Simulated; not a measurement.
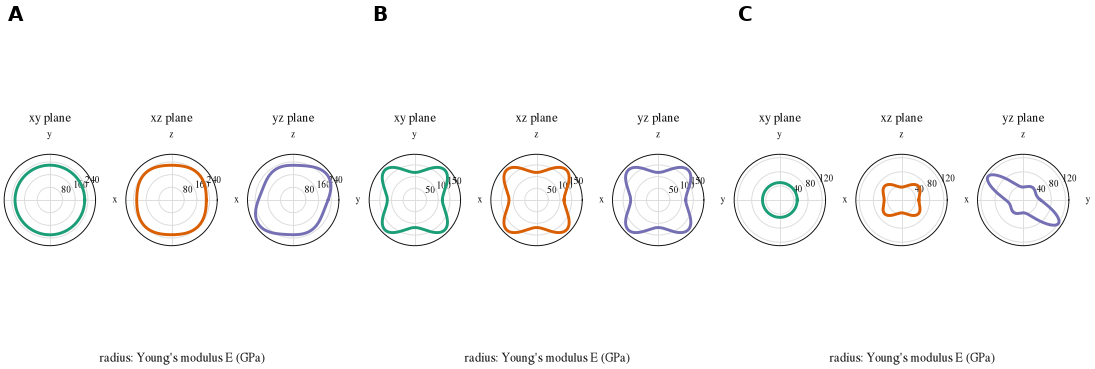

Each panel shows the Young's modulus as a function of direction in the xy, xz and yz planes for one of these solids: GeSb₄Te₄, P-3m1 (No. 164), 29.7 Å³/atom, ions relaxed; Si₇Ge, P-43m (No. 215), 20.3 Å³/atom, ions clamped; Ti₂O₃, R-3c (No. 167), 10.2 Å³/atom, ions relaxed.

Computed with an electronic-structure code: elastic stress-strain coefficients at zero temperature from small strains of the given cell, Voigt order xx yy zz yz xz xy, Cartesian axes of the cell vectors; plane waves with PAW datasets, Γ-centred k mesh. Level: PBEsol, no spin polarisation.

**Which panel belongs to which solid?**

A is Ti₂O₃ (E along x, y, z: 220, 220, 219 GPa); B is Si₇Ge (E along x, y, z: 118, 118, 118 GPa); C is GeSb₄Te₄ (E along x, y, z: 49.4, 49.4, 36.5 GPa).

For GeSb₄Te₄, limits of the calculation: metal sensitive to the k mesh.

For Si₇Ge, limits of the calculation: a crossing between the sampled k points may be missed.

For Ti₂O₃, limits of the calculation: metal sensitive to the k mesh; no spin polarisation, a magnetic state may lie lower.

Timing: 3 timed runs behind this (PBEsol elastic-constant; inputs of 8 to 10 atoms) took 61 s to 11 min of wall time each, on 4 threads of AMD EPYC 9R45 (Zen 5) or Intel Xeon 6975P-C (Granite Rapids). The hosts were shared, so the times are rough. The program was a development build.
